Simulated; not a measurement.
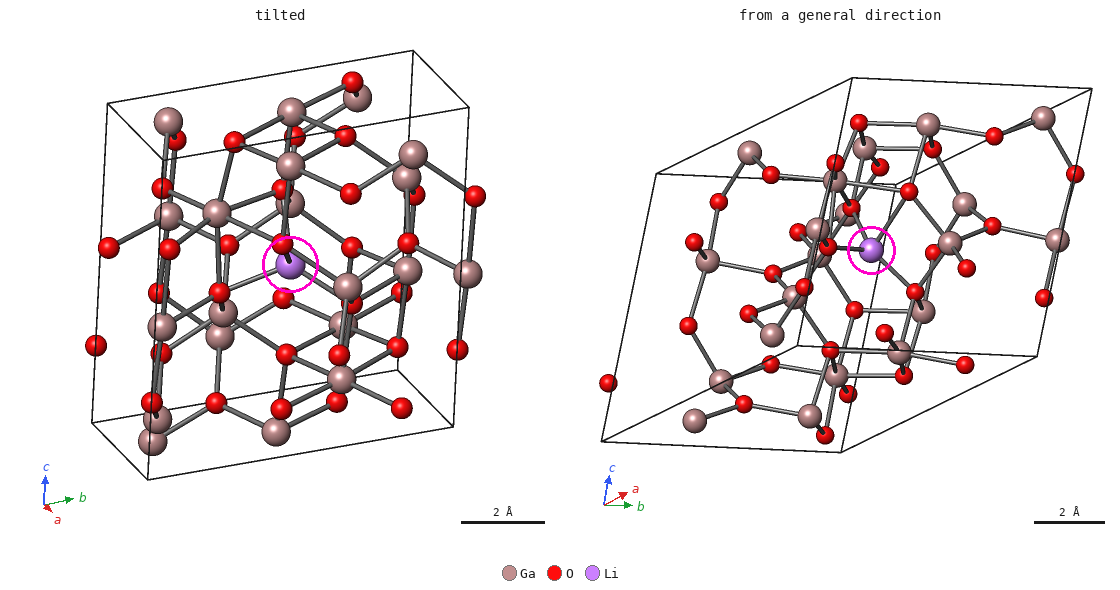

The crystal in a ball-and-stick representation, seen slightly off an axis and from a general direction. The supercell is outlined; an atom on or near a face, edge or corner is repeated at each equivalent position. The host is Ga$_{2}$O$_{3}$, in a cell of 40 sites, and the cell is neutral. A ring marks the defect's site.

**What imperfection does the supercell contain?**

An interstitial lithium atom. It is bonded to four O at about 1.8 to 2.2 Å.

Theory: DFT PBE, scalar-relativistic, plane waves, PAW. Numerical settings: plane waves up to 420 eV, 2×2×2 k-mesh, Gaussian smearing of 0.02 eV, collinear spins.

**Does the cell have a net magnetic moment?**

No net moment in this solution; with an odd number of electrons that comes from partly filled bands.

The atoms were relaxed in the host's cell with DFT PBE, scalar-relativistic, plane waves, PAW.

The PBE relaxation behind this (41 atoms in its input) took 4.4 min of wall time on 8 threads of Arm Neoverse V1, with a peak memory of 3.7 GiB. The machine was shared with other jobs. The program was a development build.
